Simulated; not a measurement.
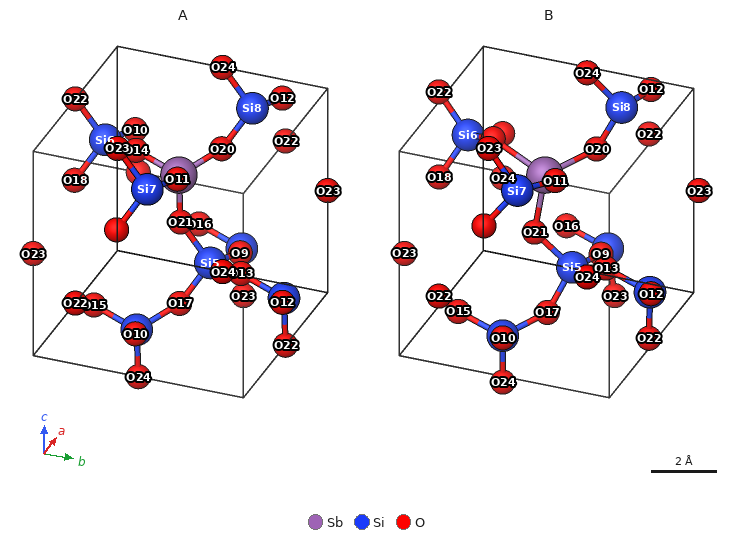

Two geometries of a defect cell of composition Si7SbO16, drawn at one scale. One is the start of a relaxation, the other its converged end. A ball-and-stick model of the cell of the calculation (origin shifted), seen from a free direction.

These are results of DFT PBEsol, scalar-relativistic, plane waves, PAW, not measurements. Settings: plane-wave cutoff 420 eV; k-point mesh 2 × 2 × 2; occupations gaussian; smearing width 0.02 eV; mesh shifted by (0.5, 0.5, 0.5); collinear spin; atoms relaxed in a fixed cell; force threshold 0.03 eV/Å; at most 40 steps.

Q: Which one is relaxed?

A: Structure B is the relaxed one. The largest moves, 0.50 Å, are those of O atoms. By element the largest moves are O 0.50 Å, Si 0.21 Å. Sb stays in place. The lattice vectors keep their values. Near-neighbour distances that change, for instance: O–Sb 1.619 → 1.986 Å, O–Si 1.619 → 1.632 Å, O–Si 1.619 → 1.609 Å. Among the angles between lasting bonds that change: Sb–O–Si 145.5° → 123.6°, Si–O–Si 145.5° → 138.7°, Si–O–Si 145.5° → 151.6°. The energy falls by 8.824 eV per cell of the calculation in 6 geometry steps. The largest force component goes from 12 to 0.0077 eV/Å.

Limits of the set-up: the periodic images lie only 7.0 Å apart, so the values are limited by the cell's size.

The PBEsol relaxation behind this (24 atoms in its input) took 15 s of wall time on 8 threads of Arm Neoverse V1, with a peak memory of 0.64 GiB. Launch command: `dft run input.yaml --threads 8 --pin off --max-ram 16384MiB --backend cpu --events-out ev --progress --plain --runs-dir out`. The host was shared with other jobs. The program was a development build.
